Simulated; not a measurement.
Start from this file.

```yaml
crystal:
  lattice:
    - [4.27084, 0.00000, 0.00000]
    - [0.00000, 4.27084, 0.00000]
    - [0.00000, 0.00000, 4.35800]
  atoms:
    - { symbol: Ta, position: [0.50000, 0.00000, 0.00000] }
    - { symbol: Ta, position: [0.00000, 0.50000, 0.00000] }
    - { symbol: Ta, position: [0.00000, 0.00000, 0.50000] }
    - { symbol: Ta, position: [0.50000, 0.50000, 0.50000] }
    - { symbol: N, position: [0.00000, 0.00000, 0.00000] }
    - { symbol: N, position: [0.50000, 0.50000, 0.00000] }
    - { symbol: N, position: [0.50000, 0.00000, 0.50000] }
    - { symbol: N, position: [0.00000, 0.50000, 0.50000] }
```

Q: Describe what this structure looks like.

A: Its composition is TaN. Strictly the space group is I4/mmm (No. 139, within 0.01 Å). It is a distorted form of a face-centred cubic structure, space group Fm-3m (No. 225) within 0.25 Å: rock salt (NaCl type). In the cell are 4 Ta, 4 N, which makes 4 formula units. Ta is linked to twelve Ta and six N (3.02 to 3.05 Å to Ta, 2.14 to 2.18 Å to N). About every N there are six Ta in an octahedral arrangement at 2.14 to 2.18 Å. The bonds build a three-dimensional framework.

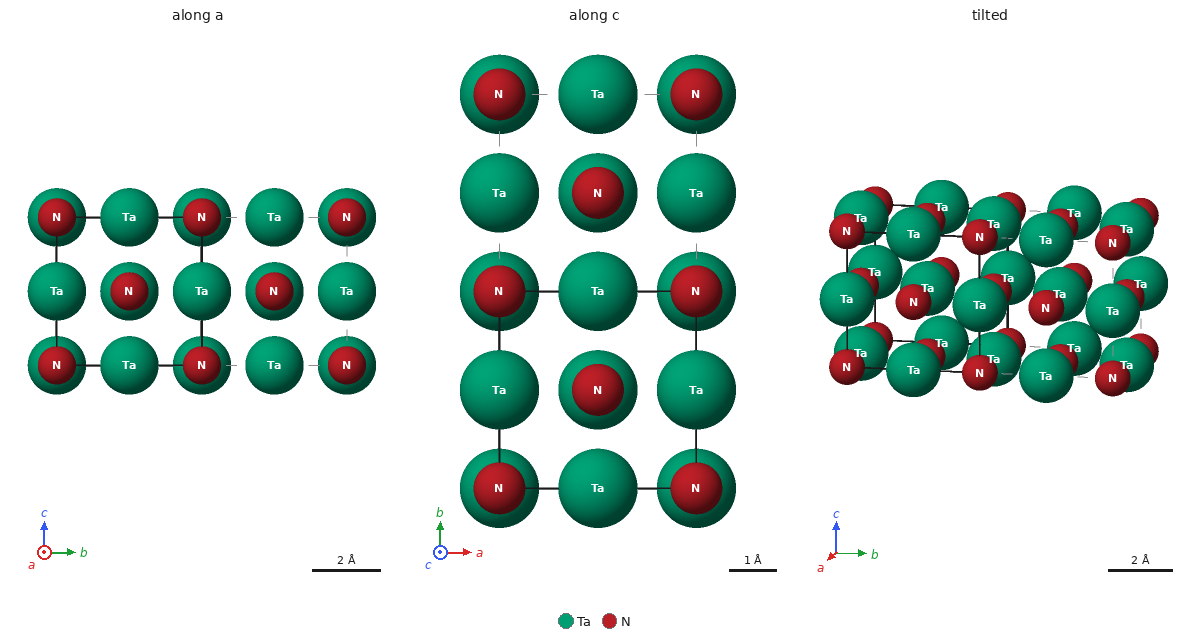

Structure drawing (spheres-only), viewed along the a axis, along the c axis and slightly off an axis. The picture spans 1×2×1 cells, one drawn cell (a repeat of the simulation cell) being drawn with solid lines. Colours: tantalum teal, nitrogen red.

It goes back to a structure as deposited in the Crystallography Open Database. The cell was then strained or its atoms displaced on purpose. It went into a calculation with the program.

At this level of theory the cell isn't at rest (compressed, at 32 GPa), so its distances can differ from those at equilibrium, the more so the softer the solid.

Timing: the run behind this (2 atoms in its input) took 11 s of wall time on one thread of Arm Neoverse V2, with a peak memory of 0.59 GiB. The command was `dft run input.yaml --threads 1 --pin off --max-ram 3072MiB --backend cpu --events-out ev --progress --plain --runs-dir out`. The host was shared, and the program was a development build.
